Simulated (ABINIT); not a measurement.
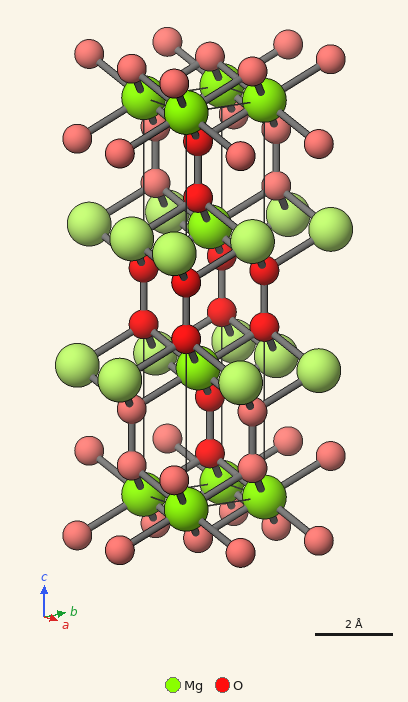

*The structure as given in the input (ball-and-stick view of the cell 3 times as large as that of the calculation, set on its symmetry axes, seen slightly off an axis; neighbours outside the cell are drawn fainter).*

Near neighbours in the crystal (not all of them lie inside the picture): Mg has 6 O at 2.11 Å; O has 3 Mg at 2.11 Å and 1 O at 1.49 Å.

# Optical-spectrum calculation, with input and output: MgO₂ (part 1 of 2)

The run: optical-spectrum calculation of MgO₂ (R-3m, 3 atoms in the cell). Method and program: Kohn-Sham DFT of a periodic cell, PBEsol, PseudoDojo NC SR PBEsol v0.4.1 standard, no spin polarisation (ABINIT 10.8.3).

The structure derives from a Materials Project entry.

### Input
```
# Datasets
ndtset 3

# Pseudopotentials
pp_dirpath "./"
pseudos "Mg.upf, O.upf"

# Structure
acell 3*1.0 Angstrom
rprim
     1.6047610160     0.9265092046     3.4939788749
    -1.6047610160     0.9265092046     3.4939788749
     0.0000000000    -1.8530184092     3.4939788749
ntypat 2
znucl 12 8
natom 3
typat 1 2 2
xred
            0.0            0.0            0.0
   0.5712140000   0.5712140000   0.5712140000
   0.4287860000   0.4287860000   0.4287860000

# Plane-wave basis
ecut 38.0

# k points
ngkpt 12 12 12
nshiftk 1
shiftk 0.0 0.0 0.0
istwfk *1

# Exchange and correlation
ixc -116133

# Bands and occupations
occopt 1

# SCF cycle
nstep 80
diemac 6.0

# Output
iomode 3
prteig 0
prtebands 0

# Dataset 1: ground state
nband1 11
tolvrs1 1.0e-12
prtden1 1
prtwf1 0
kptopt1 1

# Dataset 2: empty bands at fixed density
iscf2 -2
getden2 1
nband2 23
nbdbuf2 4
tolwfr2 1.0e-12
nstep2 120
prtden2 0
kptopt2 1

# Dataset 3: wave functions and velocity matrix elements in the full zone
optdriver3 8
wfk_task3 "wfk_optics_fullbz"
getwfk3 2
nband3 19
kptopt3 1
prtevk3 1
inclvkb3 2
```

### File optic.abi
```
&FILES
 ddkfile_1 = 'runo_DS3_1_EVK.nc',
 ddkfile_2 = 'runo_DS3_2_EVK.nc',
 ddkfile_3 = 'runo_DS3_3_EVK.nc',
 wfkfile = 'runo_DS3_WFK.nc'
/
&PARAMETERS
 broadening = 0.005512,
 domega = 0.002,
 maxomega = 0.8,
 scissor = 0.036749,
 tolerance = 0.002
/
&COMPUTATIONS
 num_lin_comp = 2,
 lin_comp = 11,33,
 num_nonlin_comp = 0
/
```

Launch command:
```bash
abinit run.abi > log 2>&1
optic optic.abi > optic.log 2>&1
```

### Output
```
.Version 10.8.3 of ABINIT
 DATASET    1 : space group R-3 m (#166); Bravais hR (rhombohedral)
================================================================================
 Values of the parameters that define the memory need for DATASET  1.
     intxc =       0    ionmov =       0      iscf =       7    lmnmax =       5
     lnmax =       5     mgfft =      45  mpssoang =       3    mqgrid =    3001
     natom =       3  nloc_mem =       1    nspden =       1   nspinor =       1
    nsppol =       1      nsym =      12    n1xccc =    2501    ntypat =       2
    occopt =       1   xclevel =       2
       mpw =        2382          nfft =       91125          nkpt =         189
================================================================================
================================================================================

 DATASET    2 : space group R-3 m (#166); Bravais hR (rhombohedral)
================================================================================
 Values of the parameters that define the memory need for DATASET  2.
     intxc =       0    ionmov =       0      iscf =      -2    lmnmax =       5
     lnmax =       5     mgfft =      45  mpssoang =       3    mqgrid =    3001
     natom =       3  nloc_mem =       1    nspden =       1   nspinor =       1
    nsppol =       1      nsym =      12    n1xccc =    2501    ntypat =       2
    occopt =       1   xclevel =       2
       mpw =        2382          nfft =       91125          nkpt =         189
================================================================================
================================================================================

 DATASET    3 : space group R-3 m (#166); Bravais hR (rhombohedral)
================================================================================
 Values of the parameters that define the memory need for DATASET  3.
     intxc =       0    ionmov =       0      iscf =       7    lmnmax =       5
     lnmax =       5     mgfft =      45  mpssoang =       3    mqgrid =    3001
     natom =       3  nloc_mem =       1    nspden =       1   nspinor =       1
    nsppol =       1      nsym =      12    n1xccc =    2501    ntypat =       2
    occopt =       1   xclevel =       2
       mpw =        2382          nfft =       91125          nkpt =         189
================================================================================
================================================================================

--------------------------------------------------------------------------------
------------- Echo of variables that govern the present computation ------------
--------------------------------------------------------------------------------
 -outvars: echo values of preprocessed input variables --------
            acell      1.8897261259E+00  1.8897261259E+00  1.8897261259E+00 Bohr
              amu      2.43050000E+01  1.59994000E+01
           diemac      6.00000000E+00
             ecut      3.80000000E+01 Hartree
           getden1          0
           getden2          1
           getden3          0
           getwfk1          0
           getwfk2          0
           getwfk3          2
             iscf1          7
             iscf2         -2
             iscf3          7
                       outvar_i_n : Printing only first  50 k-points.
              ixc     -116133
           jdtset        1    2    3
                       outvar_i_n : Printing only first  50 k-points.
         kptrlatt       12    0    0      0   12    0      0    0   12
          kptrlen      7.27814116E+01
            natom           3
            nband1         11
            nband2         23
            nband3         19
           nbdbuf1          0
           nbdbuf2          4
           nbdbuf3          0
           ndtset           3
            ngfft          45      45      45
             nkpt         189
            nstep1         80
            nstep2        120
            nstep3         80
             nsym          12
           ntypat           2
        optdriver1          0
        optdriver2          0
        optdriver3          8
           prtden1          1
           prtden2          0
           prtden3          1
        prtebands           0
           prteig           0
           prtevk1          0
           prtevk2          0
           prtevk3          1
            prtwf1          0
            prtwf2          1
            prtwf3          1
            rprim      1.6047610160E+00  9.2650920460E-01  3.4939788749E+00
                      -1.6047610160E+00  9.2650920460E-01  3.4939788749E+00
                       0.0000000000E+00 -1.8530184092E+00  3.4939788749E+00
          spgroup         166
           tolvrs1     1.00000000E-12
           tolvrs2     0.00000000E+00
           tolvrs3     0.00000000E+00
           tolwfr1     0.00000000E+00
           tolwfr2     1.00000000E-12
           tolwfr3     0.00000000E+00
            typat      1  2  2
         wfk_task1          0
         wfk_task2          0
         wfk_task3          7
                       outvars : Printing only first  50 k-points.
           xangst      0.0000000000E+00  0.0000000000E+00  0.0000000000E+00
                       1.1139817341E-17 -2.6873276925E-16  5.9874289471E+00
                      -1.1139817341E-17 -5.4494545693E-17  4.4945076776E+00
            xcart      0.0000000000E+00  0.0000000000E+00  0.0000000000E+00
                       2.1051203868E-17 -5.0783133494E-16  1.1314600908E+01
                      -2.1051203868E-17 -1.0297976672E-16  8.4933885814E+00
             xred      0.0000000000E+00  0.0000000000E+00  0.0000000000E+00
                       5.7121400000E-01  5.7121400000E-01  5.7121400000E-01
                       4.2878600000E-01  4.2878600000E-01  4.2878600000E-01
            znucl       12.00000    8.00000

================================================================================

 chkinp: Checking input parameters for consistency, jdtset=   1.

 chkinp: Checking input parameters for consistency, jdtset=   2.

 chkinp: Checking input parameters for consistency, jdtset=   3.

================================================================================
== DATASET  1 ==================================================================

--- !DatasetInfo
iteration_state: {dtset: 1, }
dimensions: {natom: 3, nkpt: 189, mband: 11, nsppol: 1, nspinor: 1, nspden: 1, mpw: 2382, }
cutoff_energies: {ecut:  38.0, pawecutdg:  -1.0, }
electrons: {nelect:   2.20000000E+01, charge:   0.00000000E+00, occopt:   1.00000000E+00, tsmear:   1.00000000E-02, }
meta: {optdriver: 0, ionmov: 0, optcell: 0, iscf: 7, paral_kgb: 0, }
...

 Real(R)+Recip(G) space primitive vectors, cartesian coordinates (Bohr,Bohr^-1):
 R(1)=  3.0325588  1.7508486  6.6026632  G(1)=  0.1648773  0.0951919  0.0504847
 R(2)= -3.0325588  1.7508486  6.6026632  G(2)= -0.1648773  0.0951919  0.0504847
 R(3)=  0.0000000 -3.5016973  6.6026632  G(3)=  0.0000000 -0.1903839  0.0504847
 Unit cell volume ucvol=  2.1034308E+02 bohr^3
 Angles (23,13,12)=  4.78776427E+01  4.78776427E+01  4.78776427E+01 degrees

 getcut: wavevector=  0.0000  0.0000  0.0000  ngfft=  45  45  45
         ecut(hartree)=     38.000   => boxcut(ratio)=   2.12191

--- Pseudopotential description ------------------------------------------------
- pspini: atom type   1  psp file is ./Mg.upf
  12.00000  10.00000  180301                  znucl, zion, pspdat
12 -116133 1 -1 1510                          pspcod,pspxc,lmax,lloc,mmax
     nproj     2     2     0

- pspini: atom type   2  psp file is ./O.upf
   8.00000   6.00000  180301                  znucl, zion, pspdat
12 -116133 2 -1 936                           pspcod,pspxc,lmax,lloc,mmax
     nproj     2     2     1

   4.76090348E+02                                ecore*ucvol(ha*bohr**3)
--------------------------------------------------------------------------------

================================================================================

--- !BeginCycle
iteration_state: {dtset: 1, }
solver: {iscf: 7, nstep: 80, nline: 4, wfoptalg: 0, }
tolerances: {tolvrs: 1.00E-12, }
...

     iter   Etot(hartree)      deltaE(h)  residm     vres2
 ETOT  1  -92.121166981298    -9.212E+01 2.723E-01 2.225E+02
 ETOT  2  -92.277111043934    -1.559E-01 2.190E-02 1.081E+02
 ETOT  3  -92.293804937696    -1.669E-02 2.196E-03 6.021E+00
 ETOT  4  -92.294541554333    -7.366E-04 7.322E-04 4.799E-02
 ETOT  5  -92.294562629200    -2.107E-05 6.155E-05 7.121E-03
 ETOT  6  -92.294565692526    -3.063E-06 3.291E-05 2.907E-04
 ETOT  7  -92.294566107974    -4.154E-07 2.836E-06 6.451E-06
 ETOT  8  -92.294566176327    -6.835E-08 1.531E-06 1.062E-06
 ETOT  9  -92.294566188467    -1.214E-08 1.318E-07 3.001E-08
 ETOT 10  -92.294566190648    -2.181E-09 7.149E-08 6.514E-08
 ETOT 11  -92.294566191066    -4.178E-10 6.151E-09 3.728E-09
 ETOT 12  -92.294566191142    -7.633E-11 3.345E-09 4.592E-09
 ETOT 13  -92.294566191158    -1.583E-11 2.873E-10 4.224E-10
 ETOT 14  -92.294566191160    -2.075E-12 1.567E-10 3.988E-10
 ETOT 15  -92.294566191160     7.674E-13 1.340E-11 3.853E-11
 ETOT 16  -92.294566191162    -2.274E-12 7.221E-12 2.612E-12
 ETOT 17  -92.294566191162    -5.684E-14 4.394E-13 1.721E-15

 At SCF step   17       vres2   =  1.72E-15 < tolvrs=  1.00E-12 =>converged.

 Cartesian components of stress tensor (hartree/bohr^3)
  sigma(1 1)=  1.63558527E-04  sigma(3 2)=  0.00000000E+00
  sigma(2 2)=  1.63558526E-04  sigma(3 1)=  0.00000000E+00
  sigma(3 3)=  2.77525922E-04  sigma(2 1)=  0.00000000E+00
```

Timing: the ABINIT run behind this (3 atoms in its input) took 11 min of wall time on one thread of Arm Neoverse V1. The host was shared with other jobs, which can slow a run.
